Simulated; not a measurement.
## Band-structure calculation of K2Sn2O3 (part 1 of 2)

The run: band-structure calculation of K2Sn2O3 (7 atoms in the cell). Method and program: DFT, r2SCAN+rVV10, plane waves, PAW, no spin polarisation.

The structure derives from a Materials Project entry. The geometry comes from this level: r2scan-rvv10.

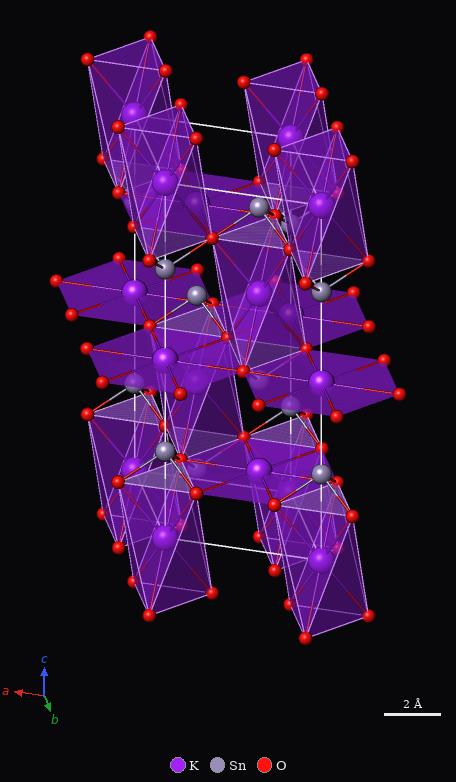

*The structure (polyhedral view of the cell 3 times as large as that of the calculation, set on its symmetry axes, seen at an oblique angle; polyhedra are completed across the faces of the cell).*

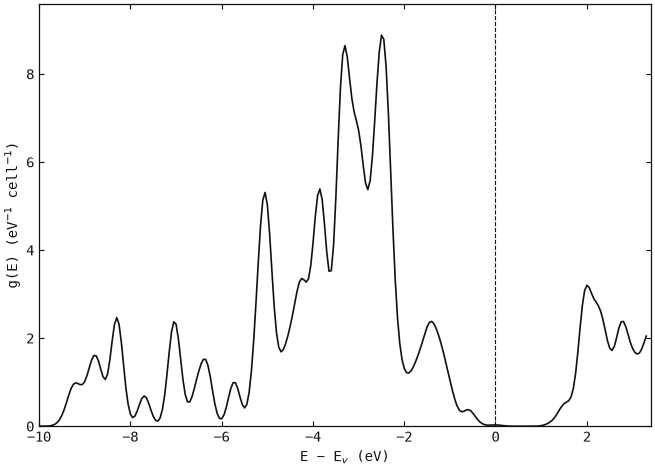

*Density of states (the curve is built from the levels of the k mesh with Gaussians 0.3 eV wide, which also blur the band edges), with energies from the valence-band top.*

There is a gap of 1.23 eV on the k-point mesh. Small ripples come from the finite k-point mesh.

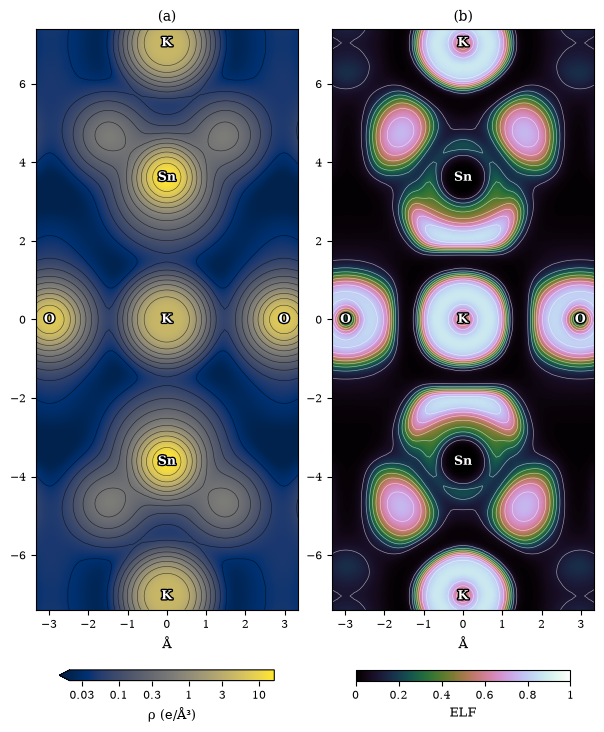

*(a) valence charge density (pseudo); (b) electron localisation function on the (100) plane of the conventional cell.*

Atoms in the plane: K, Sn and O. K–O (2.99 Å): ρ is about 0.07 e/Å³ halfway; the ELF is about 0 at the midpoint, which marks ionic bonding with no shared pair. Away from the nuclei the density in this plane falls to 0.02 e/Å³ at its lowest. The strong features right at K lie inside the PAW spheres (semicore, d or f shells) and say nothing about bonding. The fields are those of the smooth PAW valence density.

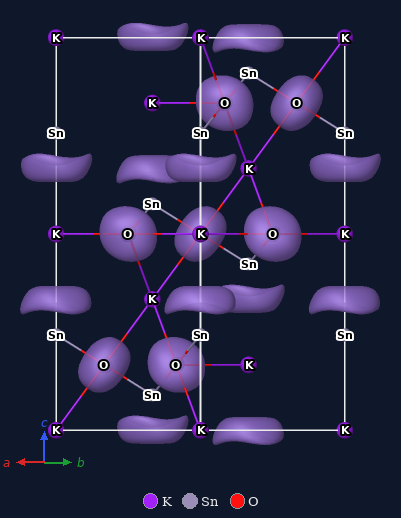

*Isosurface of the electron localisation function at 0.6 (purple), seen along [110]. Only the valence region is drawn (cores and ρ < 0.01 e/Å³ removed). Sticks mark near contacts. The outline is the cell set on symmetry axes.*

Along the contacts the grid gives the following. Sn–O (2.03 Å): the ELF is about 0.20 at the midpoint. K–O (2.91 Å): the ELF is about 0 at the midpoint, which marks a closed-shell, largely ionic contact.

These pictures come from the run below.

Input
```yaml
crystal:
  lattice:
    - [2.9877002683, 1.7249495542, 4.6943568063]
    - [-2.9877002683, 1.7249495542, 4.6943568063]
    - [0.0, -3.4498991084, 4.6943568063]
  atoms:
    - { symbol: K, position: [0.5, 0.5, 0.5] }
    - { symbol: K, position: [0.0, 0.0, 0.0] }
    - { symbol: Sn, position: [0.2432226609, 0.2432226609, 0.2432226609] }
    - { symbol: Sn, position: [0.7567773391, 0.7567773391, 0.7567773391] }
    - { symbol: O, position: [0.0, 0.5, 0.0] }
    - { symbol: O, position: [0.0, 0.0, 0.5] }
    - { symbol: O, position: [0.5, 0.0, 0.0] }
kpoints:
  mp_grid: { grid: [6, 6, 6] }
  band_path:
    path:
      - [0.0, 0.0, 0.0]
      - [0.5, 0.5, 0.5]
      - [0.7433194815, 0.2566805185, 0.5]
      - [0.5, -0.2566805185, 0.2566805185]
      - [0.5, 0.0, 0.0]
      - [0.3783402592, -0.3783402592, 0.0]
      - [0.6216597408, 0.0, 0.3783402592]
      - [0.5, 0.0, 0.5]
    npoints: 1
hamiltonian:
  xc: r2scan
  dispersion: rvv10
scf:
  occupations: { method: fermi_dirac, width: 0.03 }
  n_extra_bands: 5
output:
  forces: true
  stress: true
  eigenvalues: true
  write_density: true
  write_potential: true
  elf: true
  volumetric_format: npy
```

Run as:
```bash
dft run input.yaml --threads 4 --pin off --max-ram 4608MiB --backend cpu --events-out ev --progress --plain --runs-dir out
```

Log
```
scf.n_extra_bands = 5 over 32 filled bands (N_el = 64.0): the run solves 37 bands
Engine: dft, aarch64-unknown-linux-gnu
Pseudopotentials: kind: paw
Pseudopotential: K, paw, valence charge 9, recommended cutoff 500 eV (meta_gga), K.paw
Pseudopotential: Sn, paw, valence charge 14, recommended cutoff 500 eV (meta_gga), Sn.paw
Pseudopotential: O, paw, valence charge 6, recommended cutoff 500 eV (meta_gga), O.paw
Functional definition: r2SCAN+rVV10
  parameter k0 = 0.174
  parameter k1 = 0.065
  parameter a1 = 4.9479
  exchange = r2scan_x(k0 = k0, k1 = k1, a1 = a1)
  correlation = r2scan_c + rvv10(11.95, 0.0093)
Crystal: 7 atoms, lattice volume = 145.158 Å³
Basis set: ecut = 500 eV, 3683 PW (Γ), exchange–correlation on 192×192×192 points (64 copies of the dense FFT grid, shifted against one another)
Bands: 37, of which v1, the nominal top of the filled ones, is band 32 counted from 1 (31 counted from 0)
Symmetry: 12 space group operations
Space group: R-3m (ITA 166), of the structure as read, at distance tolerance 5.3e-5 Å
k-points: 32 of 216
Non-local potential: K, projectors of the file, l = 0: 3, l = 1: 2, l = 2: 2
Non-local potential: Sn, projectors of the file, l = 0: 2, l = 1: 2, l = 2: 2, l = 3: 2
Non-local potential: O, projectors of the file, l = 0: 2, l = 1: 2, l = 2: 1
PAW form: soft (Blöchl's): semilocal exchange-correlation on the pseudo side does not see the compensation charge
rVV10 density: all electrons in the spheres
PAW frozen core: K, regenerated for the run's functional (the file was generated under x = pbe(κ = 0.804, μ = 0.2195149727645171), c = pbe(β = 0.06672455060314922))
PAW frozen core: Sn, regenerated for the run's functional (the file was generated under x = pbe(κ = 0.804, μ = 0.2195149727645171), c = pbe(β = 0.06672455060314922))
PAW frozen core: O, regenerated for the run's functional (the file was generated under x = pbe(κ = 0.804, μ = 0.2195149727645171), c = pbe(β = 0.06672455060314922))
PAW one-centre angular grid: K, 302 points (default); XC on 160 Gauss nodes
PAW one-centre angular grid: Sn, 590 points (default); XC on 249 of its mesh's 2787 points in the sphere
PAW one-centre angular grid: O, 302 points (default); XC on 160 Gauss nodes
Initial density: superposition of atomic densities (neutral atoms: chi_scale 0, normalization atom), corrected by the library's trained network
Initial wavefunctions: pseudopotential atomic-orbital guess
Functional: x = r2scan, c = r2scan + rvv10(b = 11.95, C = 0.0093); τ floored in thin density (d = 2e-4 eV/Å³)
SCF iter   1: F=—  HF=-16864.992962 eV  |F-HF|=—  |Δ(HF+E_count)|=         —  Δρ=5.59e-3  dr2=2.94e-2  dr2_τ=1.58e-1  ethr=1.77e-3  ⟨swp⟩=8.8  Hψ=5618  notcnv=0
preconditioner: auto → Resta (q_TF=auto, 2.380 Å⁻¹)  ε∞=2.9  [insulator: Δε(μ)=1.235 eV  Ē_g=17.287 eV  σ=0.030 eV  W_gap=1.00  n_scr=26 (ndim 8)  ℏωp=23.9 eV  f_vac=0.039  D(μ)=0.00/eV (n_scr^D=0)  ε∞_Penn≈2.9]
SCF iter   2: F=—  HF=-16865.110822 eV  |F-HF|=—  |Δ(HF+E_count)|=   1.18e-1  Δρ=3.46e-3  dr2=1.15e-2  dr2_τ=4.04e-4  ethr=4.60e-5  ⟨swp⟩=3.0  Hψ=2494  notcnv=0  defer=30
SCF iter   3: F=—  HF=-16865.110371 eV  |F-HF|=—  |Δ(HF+E_count)|=   4.51e-4  Δρ=1.55e-3  dr2=3.49e-3  dr2_τ=2.31e-4  ethr=1.80e-5  ⟨swp⟩=2.0  Hψ=1904  notcnv=0  defer=30
SCF iter   4: F=—  HF=-16865.109762 eV  |F-HF|=—  |Δ(HF+E_count)|=   6.09e-4  Δρ=4.46e-4  dr2=1.70e-4  dr2_τ=6.44e-5  ethr=5.45e-6  ⟨swp⟩=2.0  Hψ=1896  notcnv=0  defer=30
SCF iter   5: F=—  HF=-16865.109739 eV  |F-HF|=—  |Δ(HF+E_count)|=   2.34e-5  Δρ=9.74e-5  dr2=9.89e-6  dr2_τ=7.89e-7  ethr=2.65e-7  ⟨swp⟩=2.0  Hψ=1781  notcnv=0  defer=30
SCF iter   6: F=—  HF=-16865.109821 eV  |F-HF|=—  |Δ(HF+E_count)|=   8.21e-5  Δρ=4.19e-5  dr2=2.10e-6  dr2_τ=1.34e-7  ethr=1.55e-8  ⟨swp⟩=2.0  Hψ=1506  notcnv=0  defer=30
SCF iter   7: F=—  HF=-16865.109821 eV  |F-HF|=—  |Δ(HF+E_count)|=   1.62e-9  Δρ=1.05e-5  dr2=1.60e-7  dr2_τ=6.77e-9  ethr=3.28e-9  ⟨swp⟩=3.0  Hψ=2114  notcnv=0  defer=30
SCF iter   8: F=-16865.109821 eV  HF=-16865.109821 eV  |F-HF|=4.62e-10  |Δ(HF+E_count)|=   7.91e-9  Δρ=1.20e-6  dr2=2.40e-9  dr2_τ=2.49e-10  ethr=1.56e-10  ⟨swp⟩=14.8  Hψ=8470  notcnv=0
SCF 1 converged in 8 iterations: F = -16865.109821 eV  dr2 = 2.40e-9
  greatest PAW one-centre occupation: 0.992 electrons in one spin orbital (limit 2), on the Sn atom at site 3 (counted from 0), in its partial waves of l = 2
NSCF: frozen V_eff on 8 k-points
SCF converged after 8 iterations
Free energy (F): -16865.109821 eV
Harris-Foulkes:  -16865.109821 eV  (|F-HF|=4.62e-10)
Internal energy: -16865.109821 eV  (E = F + TS)
E sigma→0 (E₀):  -16865.109821 eV
Fermi energy:    7.476622 eV
--- Per-component energies (eV) ---
  E_band       = -494.914724
  E_kinetic    = 1412.027742
  E_local      = -4685.213792  (includes V_loc(G=0)·N_el)
  E_nonlocal   = 103.931453
  E_hartree    = 2206.475082
  E_xc         = -1231.182053
  E_vxc        = -897.429165  (∫ρ·V_xc dr)
  E_paw        = -10379.885197  (= ΣΔE_a)
  E_vpaw       = -897.358126  (= ΣTr[D̂ρ^β])
  E_aug_tail   = 0.002270  (compensation charges beyond the density's cutoff)
  E_vtau       = 56.173819  (kinetic-family band-sum trace: ∫τ·v_τ [+ j·A + Jᵃ·Aᵃ] dr)
  E_ewald      = -4292.247774
  E_core_change = 0.982447  (= ΣΔE_core)
  E_smearing   = -0.000000  (= −TS)
  E_closure    = -0.000000  (closes the sum)
  Σ components = -16865.109821   (vs F -16865.109821, Δ=0.00e0)
--- Forces (eV/Å), atoms counted from 1 ---
  atom   1  K     -0.00000000    -0.00000000    -0.00000000
  atom   2  K     -0.00000000    -0.00000000    -0.00000000
  atom   3  Sn     0.00000000     0.00000000    -0.00028535
  atom   4  Sn     0.00000000    -0.00000000     0.00028535
  atom   5  O      0.00000000    -0.00000000    -0.00000000
  atom   6  O     -0.00000000    -0.00000000    -0.00000000
  atom   7  O      0.00000000    -0.00000000    -0.00000000
  max |Σ_I F_I| component: 1.39e-17 eV/Å
--- Stress (GPa, compression-positive) ---
       -0.000984       0.000000       0.000000
        0.000000      -0.000984       0.000000
        0.000000       0.000000      -0.000421
  P = ⅓ Tr σ = -0.0008 GPa (-0.008 kbar)
--- Band table (eV; the first three rows and the last of 32) ---
  k-point 0: bands = ["-24.5585", "-24.5124", "-15.5539", "-15.5539", "-15.0304", "-15.0304", "-14.8872", "-14.8872", "-14.8706", "-14.8706", "-14.8268", "-14.8166", "-13.0038", "-11.2983", "-11.2983", "-7.4029", "-7.3788", "-7.3788", "-7.2730", "-7.2730", "-7.2308", "-2.4032", "1.7127", "1.7127", "1.8024", "2.8940", "3.5421", "3.5421", "4.5431", "4.5431", "4.5875", "6.8723", "8.1018", "8.1018", "10.2100", "12.3396", "12.7881"]
  k-point 1: bands = ["-24.5575", "-24.5130", "-15.5524", "-15.5324", "-15.0774", "-15.0322", "-14.8898", "-14.8866", "-14.8718", "-14.8717", "-14.8249", "-14.8134", "-12.9062", "-11.4169", "-11.2996", "-7.4010", "-7.3700", "-7.3631", "-7.2735", "-7.2624", "-7.2167", "-2.2188", "1.1478", "1.7265", "2.2188", "2.9323", "3.5424", "3.5539", "4.3073", "4.4256", "4.5435", "6.2587", "8.3978", "8.8845", "10.6090", "11.9392", "12.6021"]
  k-point 2: bands = ["-24.5555", "-24.5144", "-15.5493", "-15.4730", "-15.1849", "-15.0358", "-14.8899", "-14.8849", "-14.8749", "-14.8746", "-14.8205", "-14.8118", "-12.6608", "-11.7042", "-11.3021", "-7.3984", "-7.3532", "-7.3409", "-7.2737", "-7.2377", "-7.1842", "-1.7499", "0.4402", "1.7565", "2.4702", "3.0860", "3.5820", "3.6992", "3.8529", "4.1064", "4.5217", "5.4350", "9.1108", "9.9880", "11.2832", "11.6986", "11.9624"]
  k-point 31: bands = ["-24.5549", "-24.5143", "-15.5486", "-15.5486", "-15.0389", "-15.0389", "-14.8844", "-14.8844", "-14.8737", "-14.8737", "-14.8207", "-14.8201", "-13.0414", "-11.3057", "-11.3057", "-7.4195", "-7.3140", "-7.3140", "-7.2947", "-7.2947", "-7.0891", "-2.6313", "1.5513", "1.5513", "1.9243", "3.4751", "3.4751", "3.5881", "4.4555", "4.4555", "4.5982", "5.5811", "9.7865", "10.2559", "10.2559", "10.5761", "10.5761"]
```

The r2SCAN+rVV10 single point behind this (7 atoms in its input) took 13 s of wall time on 4 threads of Arm Neoverse V1, with a peak memory of 1 GiB. The host was shared, so the time is rough. The program was a development build.
